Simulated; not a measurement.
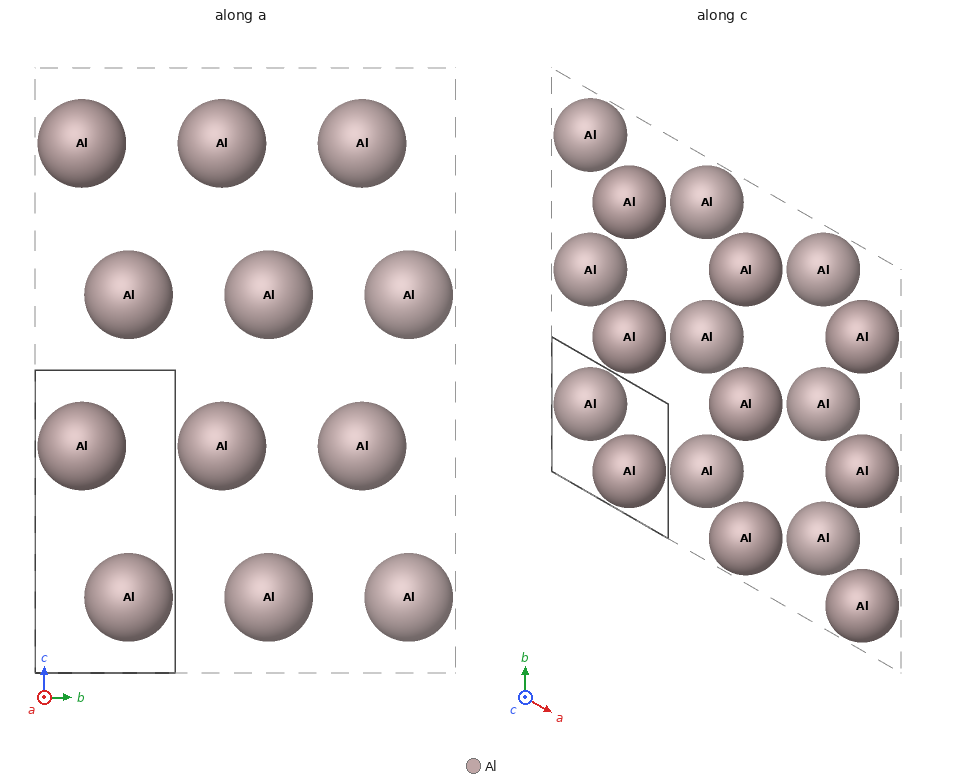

Crystal structure, spheres-only style, seen along the a axis and along the c axis. A block of 3×3×2 cells is shown, with one conventional unit cell in solid outline.

Al, space group P6_3/mmc (No. 194), a = 2.60 Å, b = 2.60 Å, c = 4.87 Å, α = 90.00°, β = 90.00°, γ = 120.00°.

Run with DFT r2SCAN, scalar-relativistic, plane waves, PAW and these settings: 500 eV cutoff, 21×21×10 k-points, Gaussian smearing of 0.15 eV, no spin polarisation.

> How large a gap does the method give, if there is one?

No gap: in this calculation bands cross the Fermi level.

> What pressure does the calculation give for this cell?

The computed pressure is 16.5 GPa (compressed: it would expand). The stress isn't hydrostatic: its largest component is 23.4 GPa in size.

Provenance: a structure listed in the Materials Project. The cell was then strained or its atoms displaced on purpose. An electronic-structure calculation with the program was run on it.

At this level of theory the cell isn't at rest (compressed, at 16 GPa), so its distances can differ from those at equilibrium, the more so the softer the solid.

Cost: the r2SCAN single point behind this (2 atoms in its input) needed 3.5 s (wall time) on one thread (processor not recorded). The program was a development build.
